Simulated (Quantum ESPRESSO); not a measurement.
**Energy of HgSe along an even scaling of the cell**

System: HgSe (F-43m, 2 atoms in the cell).
Method: Kohn-Sham DFT of a periodic cell, LDA, PseudoDojo 0.4.1 SR LDA standard, no spin polarisation (Quantum ESPRESSO 7.5).

The 7 runs differ only in the geometry, by an even scaling of the cell at fixed fractional positions. The structure derives from an entry of the Crystallography Open Database.

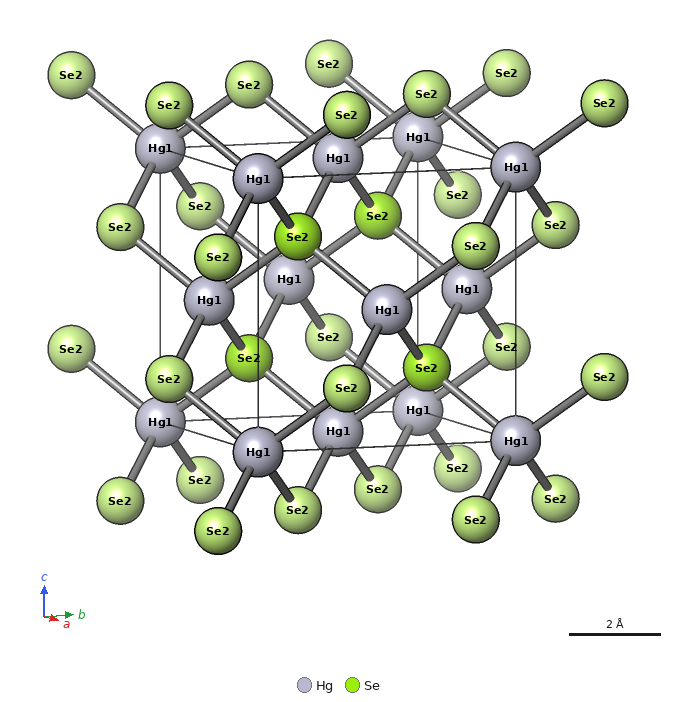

Figure 1. The structure of run 4 (ball-and-stick view of the cell 4 times as large as that of the calculation, set on its symmetry axes, seen slightly off an axis; neighbours outside the cell are drawn fainter; atoms are numbered from 1 in the order of the input).

**Input of run 4**
```
&CONTROL
  calculation = 'scf'
  prefix = 'pwscf'
  outdir = './tmp'
  pseudo_dir = './pseudo'
  tprnfor = .true.
  tstress = .true.
  disk_io = 'nowf'
/
&SYSTEM
  ibrav = 0
  nat = 2
  ntyp = 2
  ecutwfc = 86
  nbnd = 26
  occupations = 'smearing'
  smearing = 'fd'
  degauss = 0.00367493
/
&ELECTRONS
  conv_thr = 4d-10
  electron_maxstep = 120
  mixing_beta = 0.5
/
ATOMIC_SPECIES
Hg   200.5920 Hg.upf
Se    78.9710 Se.upf
CELL_PARAMETERS angstrom
   0.0000000000    3.0390000000    3.0390000000
   3.0390000000    0.0000000000    3.0390000000
   3.0390000000    3.0390000000    0.0000000000
ATOMIC_POSITIONS crystal
Hg     0.0000000000    0.0000000000    0.0000000000
Se     0.7500000000    0.7500000000    0.7500000000
K_POINTS automatic
8 8 8 0 0 0
```

Command:
```bash
OMP_NUM_THREADS=1 pw.x -in pw.in > pw.out
```

Run 6 differs from it as follows:
```diff
-   0.0000000000    3.0390000000    3.0390000000
-   3.0390000000    0.0000000000    3.0390000000
-   3.0390000000    3.0390000000    0.0000000000
+   0.0000000000    3.0789914282    3.0789914282
+   3.0789914282    0.0000000000    3.0789914282
+   3.0789914282    3.0789914282    0.0000000000
```

**Results, with one run withheld**

```tsv
run	volume per atom (Å³)	free energy per atom, from the lowest run given (meV)	pressure (GPa)
1	26.383	14.80	3.53
2	26.944	5.08	2.03
3	27.505	0.33	0.69
4	28.067	0.00	−0.49
5	28.628	3.57	−1.54
6	29.189	?	?
7	29.751	20.70	−3.29
```

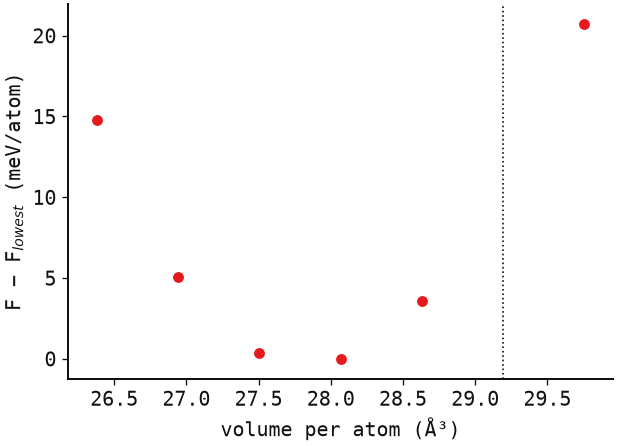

Figure 2. Free energy per atom of the runs given; the dotted line marks run 6.

Estimate the energy of run 6 from the others.

A cubic polynomial in V^(−2/3) (the Birch–Murnaghan form), fitted to the 6 runs given, misses them by under 0.01 meV per atom. With x = V^(−2/3) − 0.10886 Å⁻², it reads F = −0.36464 − 66.174 x + 9.5751e+05 x² + 4.5461e+06 x³ (meV per atom). At run 6 it gives 10.60 meV per atom, and the run itself gives 10.60. The slope of the fit gives a pressure −dF/dV of −2.46 GPa there, and the run prints −2.47 GPa. The fit has its minimum at 27.829 Å³ per atom, where V d²F/dV² gives 58.1 GPa: the bulk modulus at this level, since symmetry fixes the shape and the positions.

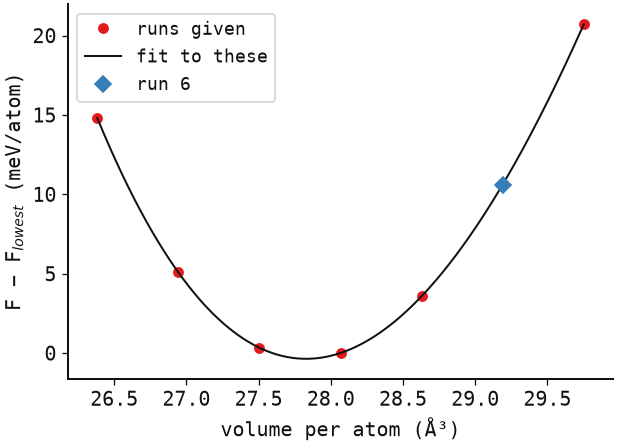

Figure 3. The fit and the withheld run.

**Some lines of the output (run 6)**
```
[...]
     unit-cell volume          =     393.9599 (a.u.)^3
     number of k points=    29  Fermi-Dirac smearing, width (Ry)=  0.0037
     total energy              =    -575.80857182 Ry
     total energy              =    -575.82680868 Ry
     total energy              =    -575.82843831 Ry
     total energy              =    -575.82848261 Ry
     total energy              =    -575.82848507 Ry
     total energy              =    -575.82848521 Ry
     the Fermi energy is     8.2108 ev
!    total energy              =    -575.82848521 Ry
     The total energy is F=E-TS. E is the sum of the following terms:
     Computing stress (Cartesian axis) and pressure
          total   stress  (Ry/bohr**3)                   (kbar)     P=      -24.69
```

Notes: Spin–orbit coupling is left out, which matters for Hg.

Cost: 7 timed runs behind this (LDA single point; inputs of 2 atoms) took 56 to 72 s of wall time each (median 59 s), on one thread of Arm Neoverse V1. The hosts were shared with other jobs.
